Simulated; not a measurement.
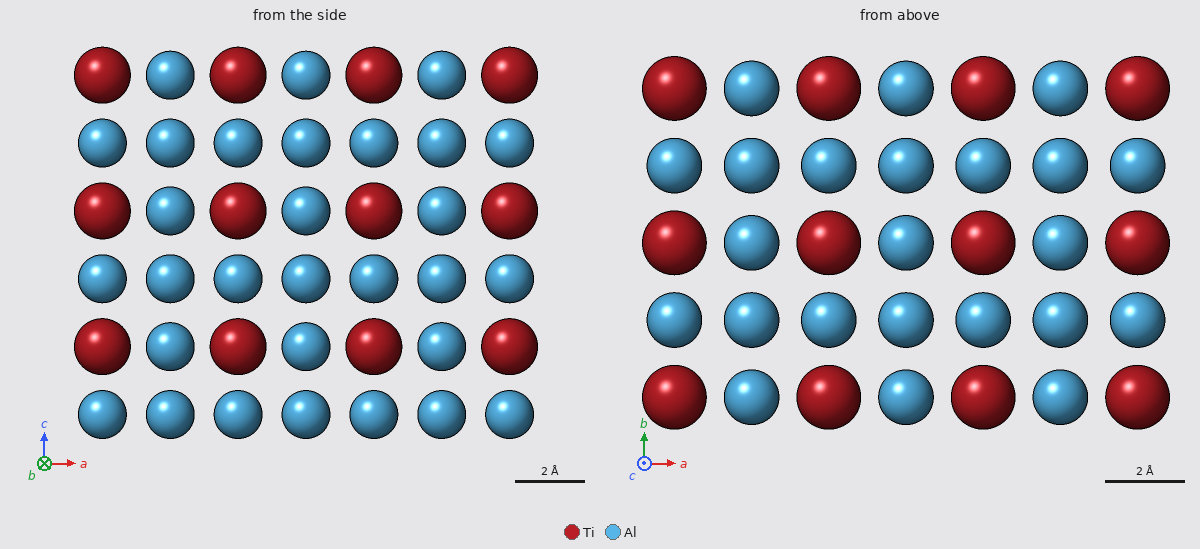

A spheres-only picture of a periodic slab, seen from the side and from above. The surface normal points up in side views; the vacuum is left out. 3×2 cells are drawn in the plane, with atoms at the edges repeated.

The cell holds 3 Ti, 9 Al.

With which atoms do the two faces end?

Answer. The top face ends in Al and Ti, the bottom face in Al. The faces differ, so the slab can carry a dipole.

What height do the atoms span?

Answer. About 10 Å from the lowest to the highest atom.

How many atomic planes are there, and what do they hold from the top down?

Answer. Six planes: TiAl / Al / TiAl / Al / TiAl / Al.

Its origin is a structure listed in the Materials Project. The crystal was then opened or pressed together across a cut. It went into a calculation with the program.

At this level of theory the run's own cell isn't at rest (forces up to 1.2 eV/Å), so its distances can differ from those at equilibrium, the more so the softer the solid.

Cost: the r2SCAN single point behind this (12 atoms in its input) took 97 s on 2 threads of Intel Xeon Platinum 8259CL (Skylake/Cascade Lake), with a peak memory of 1.5 GiB. The host was shared, so the time is rough. The program was a development build.
